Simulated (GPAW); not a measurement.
# Single-point calculation, with input and output: ZnO

The run: single-point calculation of ZnO (P6₃mc, 4 atoms in the cell). Method and program: DFT, PBE, numerical atomic orbitals sz(dzp), PAW (GPAW 26.7.0).

The structure derives from an entry of the Crystallography Open Database. The run did not end well. The geometry comes from this level: r2SCAN. Figures and captions count atoms from 1; the log counts them from 0 in places.

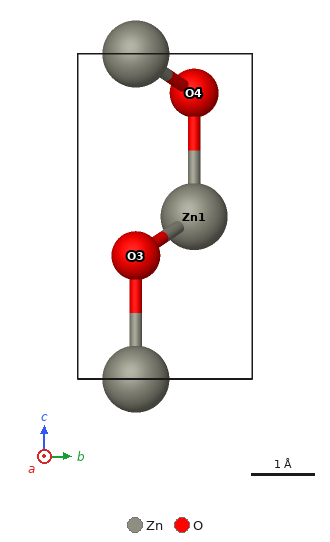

**Figure 1.** The input geometry (ball-and-stick view of the cell of the calculation, along the a axis; atoms are numbered from 1 in the order of the input). Near neighbours in the crystal (not all of them lie inside the picture): Zn has 4 O at 1.97 to 1.98 Å; O has 4 Zn at 1.97 to 1.98 Å.

### The input
```python
import json
from ase import Atoms
from gpaw import GPAW, PW, FermiDirac

atoms = Atoms(['Zn', 'Zn', 'O', 'O'],
              cell=[[3.235352, 0.0, 0.0], [-1.617676, 2.801897, -0.0], [0.0, -0.0, 5.210913]],
              scaled_positions=[[0.333333, 0.666667, 0.499655], [0.666667, 0.333333, -0.000345], [0.666667, 0.333333, 0.379355], [0.333333, 0.666667, 0.879355]],
              pbc=True)
calc = GPAW(mode='lcao', basis='sz(dzp)', h=0.2, xc='PBE', kpts={'size': (6, 6, 4), 'gamma': True},
            occupations=FermiDirac(0.02), maxiter=100, legacy_gpaw=True, txt='gpaw.txt')
atoms.calc = calc
res = {'energy': atoms.get_potential_energy(force_consistent=True)}
res['electrons'] = calc.get_number_of_electrons()
res['k'] = calc.get_ibz_k_points().tolist()
res['levels'] = [calc.get_eigenvalues(kpt=i).tolist() for i in range(len(res['k']))]
points = [[0.0, 0.0, 0.0], [0.5, 0.0, 0.0], [0.333333, 0.333333, 0.0], [0.0, 0.0, 0.5], [0.5, 0.0, 0.5], [0.333333, 0.333333, 0.5]]
bands = calc.fixed_density(kpts=points, symmetry='off', txt='bands.txt')
res['points'] = [bands.get_eigenvalues(kpt=i).tolist() for i in range(len(points))]
json.dump(res, open('results.json', 'w'))
print('free energy (eV):', round(res['energy'], 5))
```

Run as:
```bash
python run.py
```

### Output
```
___ ___ ___ _ _ _
 |   |   |_  | | | |
 | | | | | . | | | |
 |__ |  _|___|_____|  26.7.0
 |___|_|

OpenMP: False

Versions:

Paths:

Git-hashes:

OMP_NUM_THREADS: 1

Input parameters:
  basis: sz(dzp)
  h: 0.2
  kpts: {gamma: True,
         size: (6, 6, 4)}
  maxiter: 100
  mode: lcao
  occupations: {fixmagmom: False,
                name: fermi-dirac,
                width: 0.02}
  xc: PBE

System changes: positions, numbers, cell, pbc, initial_charges, initial_magmoms

Initialize ...

species:
  Zn:
    name:    Zinc
    id:
    Z:       30.0
    valence: 12
    core:    18
    charge:  0.0  # [|e|]
    compensation charges:
      type: gauss
      rc: 0.37  # [Å]
      lmax: 2
    cutoffs:
      filter: 2.14  # [Å]
      core: 2.28  # [Å]
    projectors
    | kind |    occ | energy [eV] | rcut [Å] |
    |------|--------|-------------|----------|
    |   4s |  2.000 |      -5.977 |    1.286 |
    |   4p |  0.000 |      -1.117 |    1.270 |
    |   3d | 10.000 |     -10.142 |    1.180 |
    |    s |        |      21.234 |    1.286 |
    |    p |        |      26.095 |    1.270 |
    |    d |        |      17.070 |    1.180 |

    LCAO basis set for Zn:
      Name: sz(dzp)
      Number of radial functions: 3
      Number of spherical harmonics: 9
        l=0, rc=8.1562 Bohr: 4s-sz confined orbital
        l=1, rc=12.4062 Bohr: 4p-sz confined orbital
        l=2, rc=4.3594 Bohr: 3d-sz confined orbital
      Number of RI-basis functions 0

  O:
    name:    Oxygen
    id:
    Z:       8.0
    valence: 6
    core:    2
    charge:  0.0  # [|e|]
    compensation charges:
      type: gauss
      rc: 0.21  # [Å]
      lmax: 2
    cutoffs:
      filter: 1.17  # [Å]
      core: 0.83  # [Å]
    projectors
    | kind |    occ | energy [eV] | rcut [Å] |
    |------|--------|-------------|----------|
    |   2s |  2.000 |     -23.961 |    0.688 |
    |   2p |  4.000 |      -9.029 |    0.598 |
    |    s |        |       3.251 |    0.688 |
    |    p |        |      18.182 |    0.598 |
    |    d |        |       0.000 |    0.619 |

    LCAO basis set for O:
      Name: sz(dzp)
      Number of radial functions: 2
      Number of spherical harmonics: 4
        l=0, rc=4.3438 Bohr: 2s-sz confined orbital
        l=1, rc=5.3906 Bohr: 2p-sz confined orbital
      Number of RI-basis functions 0

Reference energy: -101804.357908  # eV

Spin-paired calculation

Convergence criteria:
 Maximum [total energy] change in last 3 cyles: 0.0005 eV / valence electron
 Maximum integral of absolute [dens]ity change: 0.0001 electrons / valence electron
 Maximum integral of absolute [eigenst]ate change: 4e-08 eV^2 / valence electron
 Maximum number of scf [iter]ations: 100
 (Square brackets indicate name in SCF output, whereas a 'c' in
 the SCF output indicates the quantity has converged.)

Symmetries present (total): 1

  ( 1  0  0)
  ( 0  1  0)
  ( 0  0  1)

144 k-points: 6 x 6 x 4 Monkhorst-Pack grid + [1/12,1/12,1/8]
76 k-points in the irreducible part of the Brillouin zone
       k-points in crystal coordinates                weights
   0:     0.00000000    0.00000000    0.00000000          1/144
   1:     0.00000000    0.00000000    0.25000000          2/144
   2:     0.00000000    0.00000000    0.50000000          1/144
   3:     0.00000000    0.16666667   -0.25000000          2/144
   4:     0.00000000    0.16666667    0.00000000          2/144
   5:     0.00000000    0.16666667    0.25000000          2/144
   6:     0.00000000    0.16666667    0.50000000          2/144
   7:     0.00000000    0.33333333   -0.25000000          2/144
   8:     0.00000000    0.33333333    0.00000000          2/144
   9:     0.00000000    0.33333333    0.25000000          2/144
          ...
  75:     0.50000000    0.50000000    0.50000000          1/144

Wave functions: LCAO
  Diagonalizer: Serial LAPACK
  Atomic Correction: dense with blas
  Data-type: complex

Occupation numbers: Fermi-Dirac:
  width: 0.0200  # eV

Eigensolver
   LCAO using direct dense diagonalizer

Densities:
  Coarse grid: 16*16*28 grid
  Fine grid: 32*32*56 grid
  Total Charge: 0.000000

Density mixing:
  Method: separate
  Backend: msr1
  Linear mixing parameter: 0.05
  old densities: 10
  Width of damping distribution: 1.1
  Damping of long wavelength oscillations: 20

Hamiltonian:
  XC and Coulomb potentials evaluated on a 32*32*56 grid
  Using the PBE Exchange-Correlation functional
  Interpolation: tri-quintic (5. degree polynomial)
  Poisson solver: FastPoissonSolver using
    Stencil: 8*3+1=25 point O(h^6) finite-difference Laplacian
    FFT axes: [np.int64(0), np.int64(1), np.int64(2)]
    FST axes: []

XC parameters: PBE with 2 nearest neighbor stencil

Memory estimate:
  Process memory now: 113.68 MiB
  Calculator: 31.02 MiB
    Density: 16.33 MiB
      Arrays: 1.42 MiB
      Localized functions: 13.82 MiB
      Mixer: 1.09 MiB
    Hamiltonian: 1.81 MiB
      Arrays: 0.93 MiB
      XC: 0.00 MiB
      Poisson: 0.00 MiB
      vbar: 0.88 MiB
    Wavefunctions: 12.87 MiB
      C [qnM]: 0.78 MiB
      S, T [2 x qmm]: 1.57 MiB
      P [aqMi]: 0.12 MiB
      BasisFunctions: 10.40 MiB
      Eigensolver: 0.00 MiB

Total number of cores used: 1

Number of atoms: 4
Number of atomic orbitals: 26
Number of bands in calculation: 26
Number of valence electrons: 36
Bands to converge: occupied

... initialized

Initializing position-dependent things.

Density initialized from atomic densities

        O

        Zn

           O

           Zn

Atomic positions and initial magnetic moments

Positions:
   0 Zn    -0.000002    1.867932    2.603659    ( 0.0000,  0.0000,  0.0000)
   1 Zn     1.617678    0.933965   -0.001798    ( 0.0000,  0.0000,  0.0000)
   2 O      1.617678    0.933965    1.976786    ( 0.0000,  0.0000,  0.0000)
   3 O     -0.000002    1.867932    4.582242    ( 0.0000,  0.0000,  0.0000)

Unit cell:
           periodic     x           y           z      points  spacing
  1. axis:    yes    3.235352    0.000000    0.000000    16     0.1751
  2. axis:    yes   -1.617676    2.801897   -0.000000    16     0.1751
  3. axis:    yes    0.000000   -0.000000    5.210913    28     0.1861

  Lengths:   3.235352   3.235352   5.210913
  Angles:   90.000000  90.000000 120.000000

Effective grid spacing dv^(1/3) = 0.1875

iter:   1   -16.353975        c
iter:   2   -15.974207        c -1.11
iter:   3   -14.949243        c -1.16
iter:   4   -14.947607        c -1.83
```

### What the run reported

- outcome: stopped at the time limit
- space group (tolerance 0.01 Å): P6₃mc (186)
- hardware: 1 thread of Intel Xeon @ 2.50GHz (Skylake/Cascade Lake), 189 GiB of memory available, shared host
- wall time: 4 min
- peak memory: 0.16 GiB

The run was cut off by its time limit, so the output is incomplete.
